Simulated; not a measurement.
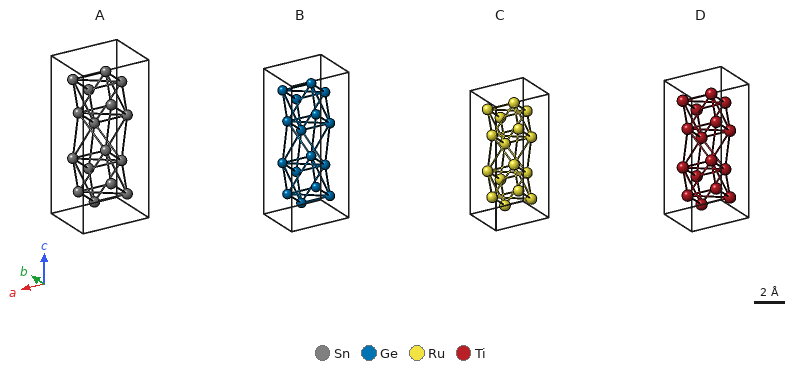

One structure type (space group P6_3/mmc for the parent) with different elements on its sites, each relaxed in cell and atoms to zero pressure (within 0.1 GPa). Style: ball-and-stick. Shown: the cell of the calculation, repeated to show the pattern, from a free direction.

Computed with an electronic-structure code, DFT PBEsol, scalar-relativistic, plane waves, PAW. (plane-wave cutoff 420 eV; occupations gaussian; smearing width 0.1 eV; no spin polarisation) The k-mesh is chosen for each cell (12×12×8, 18×18×10).

> Give the formulas, and rank the crystals by volume per atom, smallest first.

C = Ru (13.3 Å³), D = Ti (16.7 Å³), B = Ge (18.4 Å³), A = Sn (26.2 Å³).

> Which have a band gap?

Sn: metallic; Ge: metallic; Ru: metallic; Ti: metallic.

Timing: 4 of the runs behind this (PBEsol cell relaxation; inputs of 2 atoms) took 17 to 69 s of wall time each, on one thread of Arm Neoverse V2 or Intel Xeon 6975P-C (Granite Rapids). The hosts were shared, so the times are rough. The program was a development build.
